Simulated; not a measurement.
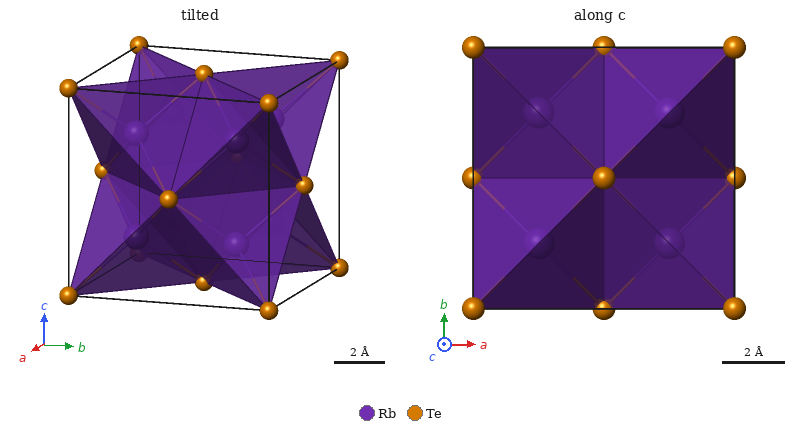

Shown here is a polyhedral view of the crystal, taken slightly off an axis and along the c axis. Lines trace the edges of the conventional unit cell.

Rb2Te, antifluorite, space group Fm-3m (No. 225), a = 8.552 Å, b = 8.552 Å, c = 8.552 Å, α = 90.00°, β = 90.00°, γ = 90.00°. The initial geometry was a structure listed in the Materials Project. Earlier steps of the study may have refined or changed the cell and positions. It went into a calculation with the program.

This one geometry was computed with an electronic-structure code (DFT, plane waves, PAW) at six levels of theory: LDA, r2SCAN, HSE06, dielectric-dependent PBE0 (fraction 1/eps_inf of PBE), PBE with spin-orbit coupling and PBE. It was relaxed beforehand with r2SCAN.

> How does the band gap change with the level of theory?

LDA: a gap of 1.65 eV, indirect; PBE with spin-orbit coupling: a gap of 1.73 eV, indirect; PBE: a gap of 1.91 eV, indirect; r2SCAN: a gap of 2.29 eV, indirect; HSE06: a gap of 2.66 eV, indirect; dielectric-dependent PBE0 (fraction 1/eps_inf of PBE): a gap of 3.56 eV, indirect.

> Collect the results in a table.

| level | cutoff (eV) | k-mesh of the run's cell | gap (eV) | pressure (GPa) |
| --- | --- | --- | --- | --- |
| LDA | 420 | 6×6×6 | 1.65 | -1.2 |
| r2SCAN | 500 | 6×6×6 | 2.29 | 0.0 |
| HSE06 | 420 | 4×4×4 | 2.66 | 0.0 |
| dielectric-dependent PBE0 (fraction 1/eps_inf of PBE) | 420 | 4×4×4 | 3.56 | 0.0 |
| PBE with spin-orbit coupling | 420 | 6×6×6 | 1.73 | 0.2 |
| PBE | 420 | 6×6×6 | 1.91 | 0.2 |

Gaps are taken on the k-mesh, the band path or extra points of each run.

Run times: 6 timed runs behind this (inputs of 3 atoms) took 1.8 to 78 s of wall time each (median 9.1 s), on 2 threads of Arm Neoverse V2. For example: LDA single point, 1.8 s; PBE band structure, 3.2 s; r2SCAN single point, 4.5 s; HSE06 single point, 61 s. Launch command: `dft run input.yaml --threads 2 --pin off --max-ram 2211MiB --backend cpu --events-out ev --progress --plain --runs-dir out`. This isn't a like-for-like benchmark. The hosts were shared, so the times are rough. The program was a development build.
